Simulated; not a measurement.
BaZnF4, space group Cmc2_1 (No. 36), a = 4.174 Å, b = 14.563 Å, c = 5.824 Å, α = 90.00°, β = 90.00°, γ = 90.00°

```json
{"site": "Ba", "Wyckoff": "4a", "x": "0.5000", "y": "0.6489", "z": "0.9564"}
{"site": "Zn", "Wyckoff": "4a", "x": "0.0000", "y": "0.5865", "z": "0.4994"}
{"site": "F1", "Wyckoff": "4a", "x": "0.5000", "y": "0.5778", "z": "0.5168"}
{"site": "F2", "Wyckoff": "4a", "x": "0.0000", "y": "0.5313", "z": "0.8321"}
{"site": "F3", "Wyckoff": "4a", "x": "0.5000", "y": "0.8006", "z": "0.1973"}
{"site": "F4", "Wyckoff": "4a", "x": "0.5000", "y": "0.8334", "z": "0.7264"}
```

Origin: the end point of a relaxation with DFT, PBEsol, plane waves, PAW.

Describe the coordination of Zn.

Answer. ZnF6: a slightly distorted octahedron (coordination number 6, S = 0.58; next best trigonal prism, S = 14.0). Bonds: 2 × Zn–F 1.97 Å, 1 × Zn–F 2.01 Å and 3 × Zn–F 2.09 Å. The next neighbour, not counted, lies at 3.50 Å.

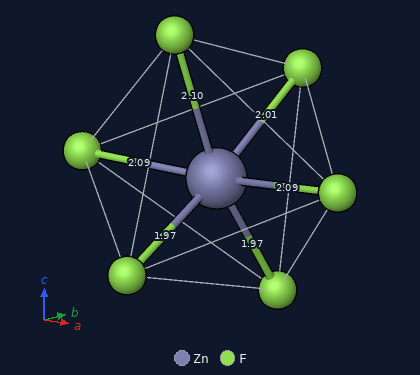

The polyhedron about Zn. The shape measure S (0 to 100) is the computed least-squares distance from an ideal polyhedron; S = 0 means ideal.

The PBEsol relaxation behind this (12 atoms in its input) took 26 s (wall time) on one NVIDIA H100 GPU, with 2 threads of AMD EPYC 7R13 (Zen 3). The host was shared with other jobs. The program was a development build.
